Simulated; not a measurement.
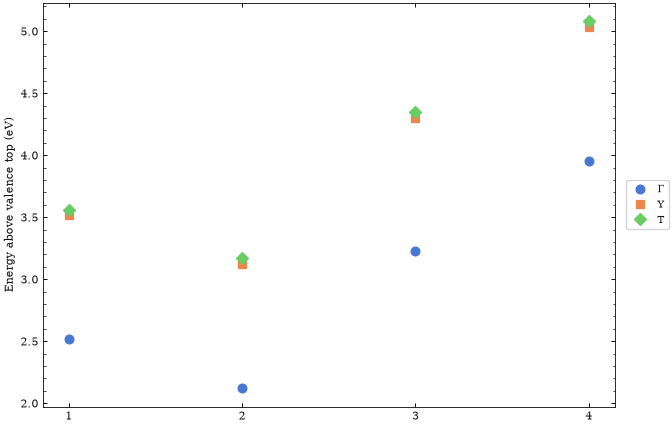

Lowest conduction level at each named k point, counted from the valence-band top at Γ, by several methods on one cell of HfNBr, space group Pmmn, 6 atoms in the cell, relaxed with r2SCAN+rVV10; a = 3.56 Å, b = 4.10 Å, c = 8.64 Å, α = 90.00°, β = 90.00°, γ = 90.00°. All runs are without spin-orbit coupling and carry no moments. The names follow the standardised cell of this lattice; in reduced coordinates of the cell that was run, Y is (0, 0.5, 0) and T is (0, 0.5, 0.5).

### Which column is which method? They are HSE06, r2SCAN, PBE0 and PBE.

1 is r2SCAN; 2 is PBE; 3 is HSE06; 4 is PBE0.

| method | program | Γ (eV) | Y (eV) | T (eV) |
| --- | --- | --- | --- | --- |
| PBE | unnamed code | 2.12 | 3.12 | 3.17 |
| r2SCAN | unnamed code | 2.52 | 3.52 | 3.56 |
| HSE06 | unnamed code | 3.23 | 4.30 | 4.35 |
| PBE0 | unnamed code | 3.95 | 5.03 | 5.08 |

### Does PBE0 shift these levels rigidly from PBE?

The shifts are +1.83 eV at Γ, +1.91 eV at Y and +1.91 eV at T, and at points that aren't plotted +1.83 eV (Z), +1.95 eV (X), +1.94 eV (U), +1.92 eV (S) and +1.89 eV (R): over the named points that both runs hold, a spread of 0.12 eV on a mean of 1.90 eV, so one shift describes them well.

Settings. PBE: built-in PAW set, 8×6×4 k mesh, 420 eV cutoff, Fermi-Dirac smearing of 0.02 eV. r2SCAN: built-in PAW set, 8×6×4 k mesh, 500 eV cutoff, fixed occupations. HSE06: built-in PAW set, 4×4×2 k mesh, 420 eV cutoff, fixed occupations. PBE0: built-in PAW set, 4×4×2 k mesh, 420 eV cutoff, fixed occupations.

These are four of the 5 methods that were run on this cell. Spin-orbit coupling is left out, which matters for Hf and Br. r2SCAN, HSE06 and PBE0: the PAW data sets were made with another functional. LDA, GGA and most meta-GGA functionals understate gaps. HSE06 and PBE0: the k mesh is coarse, so the values aren't converged, least of all with exact exchange. The names follow the standardised cell of this lattice; in reduced coordinates of the cell that was run, Z is (0, 0, 0.5), X is (0.5, 0, 0), U is (0.5, 0, 0.5), S is (0.5, 0.5, 0) and R is (0.5, 0.5, 0.5).

Wall time of the runs with 6 atoms in the input: PBE single point, 5.8 s on 4 threads; r2SCAN single point, 14 s on 4 threads; HSE06 single point, 74 s on 4 threads; PBE0 single point, 2.4 min on one NVIDIA H100 GPU, with one thread. They ran on 1 to 4 threads of AMD EPYC 7R13 (Zen 3) or Arm Neoverse V1, plus one NVIDIA H100 GPU for one of the runs. The times give a sense of scale, and aren't a controlled comparison. The hosts were shared, so the times are rough. The program was a development build.
